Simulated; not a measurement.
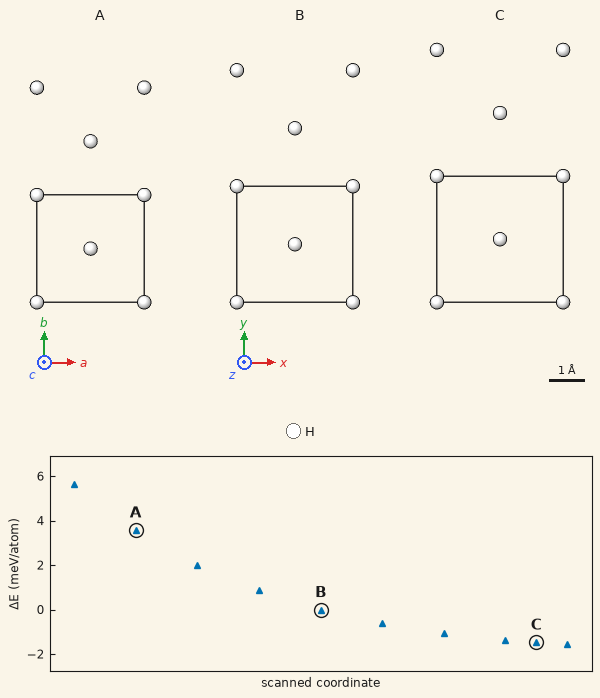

A scan of crystalline H (I4/mmm) along one coordinate. x, y and z are the Cartesian axes of the input. The picture is a ball-and-stick view of the conventional cell (2 times the calculation's cell), repeated 1 × 2 × 2 with one cell outlined, seen along the c axis. Lengths and directions refer to the drawn axes.

Computed with DFT r2SCAN, scalar-relativistic, plane waves, PAW. Set-up: plane-wave cutoff 500 eV; k-point mesh 10 × 10 × 10; occupations gaussian; smearing width 0.05 eV; no spin polarisation. Energies (free energies at the smearing named) are counted from the cell as listed in its source, which wasn't relaxed.

Q: Which coordinate changes from frame to frame?

A: The cell is strained equally along x and y, with the atoms kept at their fractional coordinates. In the frames the strain is −0.075 (A), 0.00 (B), 0.0875 (C). The lowest computed point lies at the strain 0.10 (−1.55 meV/atom). The energy is still falling at the end of the range, so the minimum along this coordinate lies there or beyond. At the ends of the scan the energy is 5.67 meV/atom (−0.10) and −1.55 meV/atom (0.10). The distortion keeps the space group I4/mmm. At the strain −0.10 the cell of the drawing goes a 3.383 → 3.045 Å, b 3.383 → 3.045 Å.

Run times: 10 of the runs behind this (r2SCAN single point; inputs of 2 atoms) took 2 to 2.7 s of wall time each (median 2.1 s), on one thread (processor not recorded). Launch command: `dft run input.yaml --threads 1 --pin off --max-ram 1228MiB --backend cpu --events-out ev --progress --plain --runs-dir out`. The program was a development build.
